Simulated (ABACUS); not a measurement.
Geometry relaxation, with input and output: MgS (part 3 of 3)

MgS (Fm-3m, 2 atoms in the cell); Kohn-Sham DFT of a periodic cell, PBE, SG15 ONCV 1.2 PBE, no spin polarisation (ABACUS 3.10.1); cutoff 1360.57 eV, 8×8×8 k-mesh, fermi-dirac of 0.05 eV. The structure derives from an entry of the Crystallography Open Database.

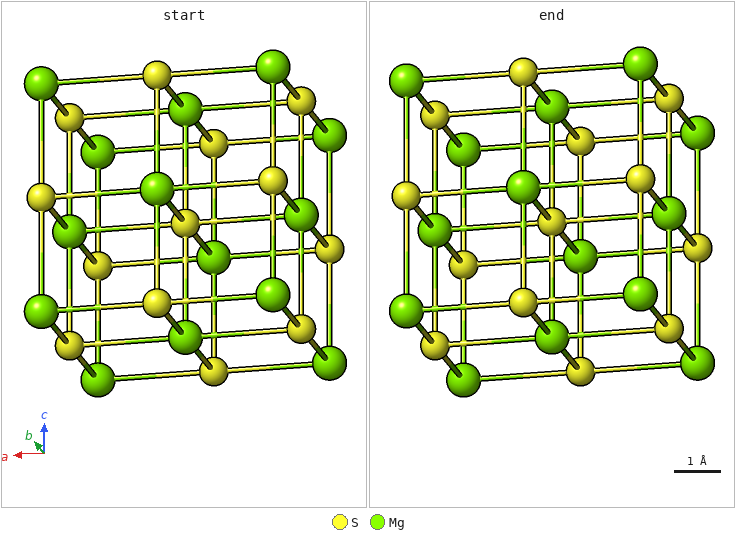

Figure 1. Before (left) and after (right) the relaxation, at one scale (ball-and-stick view of the cell 4 times as large as that of the calculation, set on its symmetry axes, seen at an oblique angle). No atom moves by more than 0.005 Å relative to the cell. The drawn cell changes as follows: a = b = c 5.203 → 5.257 Å (+1.0 %); the volume changes by +3.1 %. Distances before and after: S1–Mg2 2.602 → 2.628 Å. The space group stays Fm-3m (No. 225). After 4 geometry steps the energy has fallen by 3.6 meV per atom. All forces vanish by symmetry, so only the cell relaxes. Pressure: 2.27 GPa at the start and −0.09 GPa at the end. (Atoms are counted from 1 in the order of the input.)

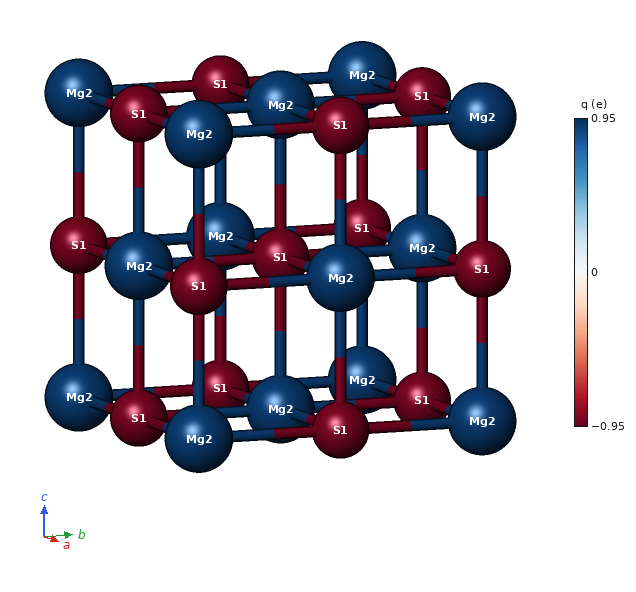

Figure 2. Mulliken charges, as the colour of each atom (ball-and-stick view of the cell 4 times as large as that of the calculation, set on its symmetry axes, seen slightly off an axis; atoms are numbered from 1 in the order of the input). By element: S −0.90 and Mg +0.90 e.

This output came from the following input.

**Input**
```python
"""Relaxation by an ASE optimiser with ABACUS as a small file-based calculator."""
import re
import subprocess
import spglib
from ase import Atoms
import numpy as np
from ase.calculators.calculator import Calculator, all_changes
from ase.filters import FrechetCellFilter
from ase.io import read
from ase.optimize import FIRE
from ase.stress import full_3x3_to_voigt_6_stress
from ase.units import Bohr, GPa

atoms = read("MgS.cif")
cell, frac, numbers = spglib.standardize_cell((atoms.cell[:], atoms.get_scaled_positions(), atoms.numbers), to_primitive=True, symprec=1e-4)
atoms = Atoms(numbers=numbers, cell=cell, scaled_positions=frac, pbc=True)  # the primitive cell
atoms = atoms[(-atoms.numbers).argsort(kind="stable")]  # ABACUS lists atoms element by element
pseudo = {'S': 'S_ONCV_PBE-1.2.upf', 'Mg': 'Mg_ONCV_PBE-1.2.upf'}
orbital = {'S': 'S_confined-atom_7au_2s2p1d.orb', 'Mg': 'Mg_confined-atom_8au_3s2p1d.orb'}
magmoms = None
kmesh = [8, 8, 8]
params = {
    'suffix': 'MgS',
    'calculation': 'scf',
    'basis_type': 'lcao',
    'pseudo_dir': './',
    'orbital_dir': './',
    'symmetry': 1,
    'dft_functional': 'pbe',
    'ecutwfc': 100,
    'pseudo_rcut': 7,
    'nspin': 1,
    'nbands': 12,
    'ks_solver': 'genelpa',
    'smearing_method': 'fd',
    'smearing_sigma': 0.00367493,
    'scf_thr': 1e-07,
    'scf_nmax': 100,
    'mixing_type': 'broyden',
    'mixing_beta': 0.7,
    'cal_force': 1,
    'cal_stress': 1,
    'out_mul': 1,
}


def write_input(atoms):
    symbols = atoms.get_chemical_symbols()
    elements = list(dict.fromkeys(symbols))
    lines = ["ATOMIC_SPECIES"] + [f"{e} {atoms.get_masses()[symbols.index(e)]:.4f} {pseudo[e]}" for e in elements]
    if orbital:
        lines += ["", "NUMERICAL_ORBITAL"] + [orbital[e] for e in elements]
    lines += ["", "LATTICE_CONSTANT", f"{1 / Bohr:.10f}", "", "LATTICE_VECTORS"]
    lines += [" ".join(f"{x:.10f}" for x in v) for v in atoms.cell]
    lines += ["", "ATOMIC_POSITIONS", "Direct"]
    for e in elements:
        lines += ["", e, "0.0", str(symbols.count(e))]
        for i, p in enumerate(atoms.get_scaled_positions(wrap=False)):
            if symbols[i] == e:
                mag = "" if magmoms is None else " mag " + " ".join(str(x) for x in (magmoms[i] if isinstance(magmoms[i], list) else [magmoms[i]]))
                lines.append(" ".join(f"{x:.10f}" for x in p) + " 1 1 1" + mag)
    open("STRU", "w").write("\n".join(lines) + "\n")
    open("KPT", "w").write("K_POINTS\n0\nGamma\n%d %d %d 0 0 0\n" % tuple(kmesh))
    open("INPUT", "w").write("INPUT_PARAMETERS\n" + "".join(f"{k:<20s}{v}\n" for k, v in params.items()))


class Abacus(Calculator):
    implemented_properties = ["energy", "free_energy", "forces", "stress"]

    def calculate(self, atoms=None, properties=("energy",), system_changes=all_changes):
        super().calculate(atoms, properties, system_changes)
        write_input(self.atoms)
        subprocess.run(['mpirun', '-np', '4', 'abacus'], check=True)
        log = open("OUT.MgS/running_scf.log").read()
        if "charge density convergence is achieved" not in log:
            raise RuntimeError("SCF not converged")
        rows = lambda title, n: np.array([l.split()[-3:] for l in log.split(title)[-1].split("\n")[2:2 + n]], float)
        energy = float(re.findall(r"FINAL_ETOT_IS (\S+)", log)[-1])
        stress = -rows("TOTAL-STRESS", 3) / 10 * GPa  # ABACUS prints kbar, compression positive
        self.results = dict(energy=energy, free_energy=energy, forces=rows("TOTAL-FORCE", len(self.atoms)), stress=full_3x3_to_voigt_6_stress(stress))


atoms.calc = Abacus()
opt = FIRE(FrechetCellFilter(atoms), logfile="opt.log", trajectory="relax.traj")
print("optimiser converged:", opt.run(fmax=0.03, steps=60))
```

**File MgS.cif**
```
data_MgS
_cell_length_a 5.20330000
_cell_length_b 5.20330000
_cell_length_c 5.20330000
_cell_angle_alpha 90.00000000
_cell_angle_beta 90.00000000
_cell_angle_gamma 90.00000000
_space_group_name_H-M_alt 'Fm-3m'
_space_group_name_Hall '-F 4 2 3'
_space_group_IT_number 225
loop_
_space_group_symop_operation_xyz
'x,y,z'
'-x,-y,-z'
'-y,x,z'
'y,-x,-z'
'-x,-y,z'
'x,y,-z'
'y,-x,z'
'-y,x,-z'
'x,-y,-z'
'-x,y,z'
'-y,-x,-z'
'y,x,z'
'-x,y,-z'
'x,-y,z'
'y,x,-z'
'-y,-x,z'
'z,x,y'
'-z,-x,-y'
'z,-y,x'
'-z,y,-x'
'z,-x,-y'
'-z,x,y'
'z,y,-x'
'-z,-y,x'
'-z,x,-y'
'z,-x,y'
'-z,-y,-x'
'z,y,x'
'-z,-x,y'
'z,x,-y'
'-z,y,x'
'z,-y,-x'
'y,z,x'
'-y,-z,-x'
'x,z,-y'
'-x,-z,y'
'-y,z,-x'
'y,-z,x'
'-x,z,y'
'x,-z,-y'
'-y,-z,x'
'y,z,-x'
'-x,-z,-y'
'x,z,y'
'y,-z,-x'
'-y,z,x'
'x,-z,y'
'-x,z,-y'
'x,y+1/2,z+1/2'
'-x,-y+1/2,-z+1/2'
'-y,x+1/2,z+1/2'
'y,-x+1/2,-z+1/2'
'-x,-y+1/2,z+1/2'
'x,y+1/2,-z+1/2'
'y,-x+1/2,z+1/2'
'-y,x+1/2,-z+1/2'
'x,-y+1/2,-z+1/2'
'-x,y+1/2,z+1/2'
'-y,-x+1/2,-z+1/2'
'y,x+1/2,z+1/2'
'-x,y+1/2,-z+1/2'
'x,-y+1/2,z+1/2'
'y,x+1/2,-z+1/2'
'-y,-x+1/2,z+1/2'
'z,x+1/2,y+1/2'
'-z,-x+1/2,-y+1/2'
'z,-y+1/2,x+1/2'
'-z,y+1/2,-x+1/2'
'z,-x+1/2,-y+1/2'
'-z,x+1/2,y+1/2'
'z,y+1/2,-x+1/2'
'-z,-y+1/2,x+1/2'
'-z,x+1/2,-y+1/2'
'z,-x+1/2,y+1/2'
'-z,-y+1/2,-x+1/2'
'z,y+1/2,x+1/2'
'-z,-x+1/2,y+1/2'
'z,x+1/2,-y+1/2'
'-z,y+1/2,x+1/2'
'z,-y+1/2,-x+1/2'
'y,z+1/2,x+1/2'
'-y,-z+1/2,-x+1/2'
'x,z+1/2,-y+1/2'
'-x,-z+1/2,y+1/2'
'-y,z+1/2,-x+1/2'
'y,-z+1/2,x+1/2'
'-x,z+1/2,y+1/2'
'x,-z+1/2,-y+1/2'
'-y,-z+1/2,x+1/2'
'y,z+1/2,-x+1/2'
'-x,-z+1/2,-y+1/2'
'x,z+1/2,y+1/2'
'y,-z+1/2,-x+1/2'
'-y,z+1/2,x+1/2'
'x,-z+1/2,y+1/2'
'-x,z+1/2,-y+1/2'
'x+1/2,y,z+1/2'
'-x+1/2,-y,-z+1/2'
'-y+1/2,x,z+1/2'
'y+1/2,-x,-z+1/2'
'-x+1/2,-y,z+1/2'
'x+1/2,y,-z+1/2'
'y+1/2,-x,z+1/2'
'-y+1/2,x,-z+1/2'
'x+1/2,-y,-z+1/2'
'-x+1/2,y,z+1/2'
'-y+1/2,-x,-z+1/2'
'y+1/2,x,z+1/2'
'-x+1/2,y,-z+1/2'
'x+1/2,-y,z+1/2'
'y+1/2,x,-z+1/2'
'-y+1/2,-x,z+1/2'
'z+1/2,x,y+1/2'
'-z+1/2,-x,-y+1/2'
'z+1/2,-y,x+1/2'
'-z+1/2,y,-x+1/2'
'z+1/2,-x,-y+1/2'
'-z+1/2,x,y+1/2'
'z+1/2,y,-x+1/2'
'-z+1/2,-y,x+1/2'
'-z+1/2,x,-y+1/2'
'z+1/2,-x,y+1/2'
'-z+1/2,-y,-x+1/2'
'z+1/2,y,x+1/2'
'-z+1/2,-x,y+1/2'
'z+1/2,x,-y+1/2'
'-z+1/2,y,x+1/2'
'z+1/2,-y,-x+1/2'
'y+1/2,z,x+1/2'
'-y+1/2,-z,-x+1/2'
'x+1/2,z,-y+1/2'
'-x+1/2,-z,y+1/2'
'-y+1/2,z,-x+1/2'
'y+1/2,-z,x+1/2'
'-x+1/2,z,y+1/2'
'x+1/2,-z,-y+1/2'
'-y+1/2,-z,x+1/2'
'y+1/2,z,-x+1/2'
'-x+1/2,-z,-y+1/2'
'x+1/2,z,y+1/2'
'y+1/2,-z,-x+1/2'
'-y+1/2,z,x+1/2'
'x+1/2,-z,y+1/2'
'-x+1/2,z,-y+1/2'
'x+1/2,y+1/2,z'
'-x+1/2,-y+1/2,-z'
'-y+1/2,x+1/2,z'
'y+1/2,-x+1/2,-z'
'-x+1/2,-y+1/2,z'
'x+1/2,y+1/2,-z'
'y+1/2,-x+1/2,z'
'-y+1/2,x+1/2,-z'
'x+1/2,-y+1/2,-z'
'-x+1/2,y+1/2,z'
'-y+1/2,-x+1/2,-z'
'y+1/2,x+1/2,z'
'-x+1/2,y+1/2,-z'
'x+1/2,-y+1/2,z'
'y+1/2,x+1/2,-z'
'-y+1/2,-x+1/2,z'
'z+1/2,x+1/2,y'
'-z+1/2,-x+1/2,-y'
'z+1/2,-y+1/2,x'
'-z+1/2,y+1/2,-x'
'z+1/2,-x+1/2,-y'
'-z+1/2,x+1/2,y'
'z+1/2,y+1/2,-x'
'-z+1/2,-y+1/2,x'
'-z+1/2,x+1/2,-y'
'z+1/2,-x+1/2,y'
'-z+1/2,-y+1/2,-x'
'z+1/2,y+1/2,x'
'-z+1/2,-x+1/2,y'
'z+1/2,x+1/2,-y'
'-z+1/2,y+1/2,x'
'z+1/2,-y+1/2,-x'
'y+1/2,z+1/2,x'
'-y+1/2,-z+1/2,-x'
'x+1/2,z+1/2,-y'
'-x+1/2,-z+1/2,y'
'-y+1/2,z+1/2,-x'
'y+1/2,-z+1/2,x'
'-x+1/2,z+1/2,y'
'x+1/2,-z+1/2,-y'
'-y+1/2,-z+1/2,x'
'y+1/2,z+1/2,-x'
'-x+1/2,-z+1/2,-y'
'x+1/2,z+1/2,y'
'y+1/2,-z+1/2,-x'
'-y+1/2,z+1/2,x'
'x+1/2,-z+1/2,y'
'-x+1/2,z+1/2,-y'
loop_
_atom_site_label
_atom_site_type_symbol
_atom_site_symmetry_multiplicity
_atom_site_Wyckoff_symbol
_atom_site_fract_x
_atom_site_fract_y
_atom_site_fract_z
_atom_site_occupancy
S1 S 4 b 0.5000000000 0.0000000000 0.0000000000 1
Mg1 Mg 4 a 0.0000000000 0.0000000000 0.0000000000 1
```

**File INPUT**
```
INPUT_PARAMETERS
suffix              MgS
calculation         scf
basis_type          lcao
pseudo_dir          ./
orbital_dir         ./
symmetry            1
dft_functional      pbe
ecutwfc             100
pseudo_rcut         7
nspin               1
nbands              12
ks_solver           genelpa
smearing_method     fd
smearing_sigma      0.00367493
scf_thr             1e-07
scf_nmax            100
mixing_type         broyden
mixing_beta         0.7
cal_force           1
cal_stress          1
out_mul             1
```

**File STRU**
```
ATOMIC_SPECIES
S 32.0600 S_ONCV_PBE-1.2.upf
Mg 24.3050 Mg_ONCV_PBE-1.2.upf

NUMERICAL_ORBITAL
S_confined-atom_7au_2s2p1d.orb
Mg_confined-atom_8au_3s2p1d.orb

LATTICE_CONSTANT
1.8897261258

LATTICE_VECTORS
-0.0000000000 2.6282982540 2.6282982540
2.6282982540 -0.0000000000 2.6282982540
2.6282982540 2.6282982540 0.0000000000

ATOMIC_POSITIONS
Direct

S
0.0
1
0.5000000000 0.5000000000 0.5000000000 1 1 1

Mg
0.0
1
0.0000000000 0.0000000000 -0.0000000000 1 1 1
```

**File KPT**
```
K_POINTS
0
Gamma
8 8 8 0 0 0
```

Launch command:
```bash
OMP_NUM_THREADS=1 python run_abacus.py > log
```

**Key numbers**

- outcome: converged
- space group (tolerance 0.01 Å): Fm-3m (225)
- electrons treated: 16
- free energy: −1759.2153 eV
- Fermi energy: 8.030 eV
- gap on the k-point mesh: 2.61 eV
- pressure: −0.09 GPa
- final volume: 36.31 Å³
- largest force (length of the vector) at the end: under 0.001 eV/Å
- final cell: a = 3.717 Å, b = 3.717 Å, c = 3.717 Å, α = 60.00°, β = 60.00°, γ = 60.00°
- hardware: 4 threads of Intel Xeon @ 2.50GHz (Skylake/Cascade Lake), 32 GiB of memory available, shared host

**Remarks**

Points of doubt noted for this run: home made orbitals.
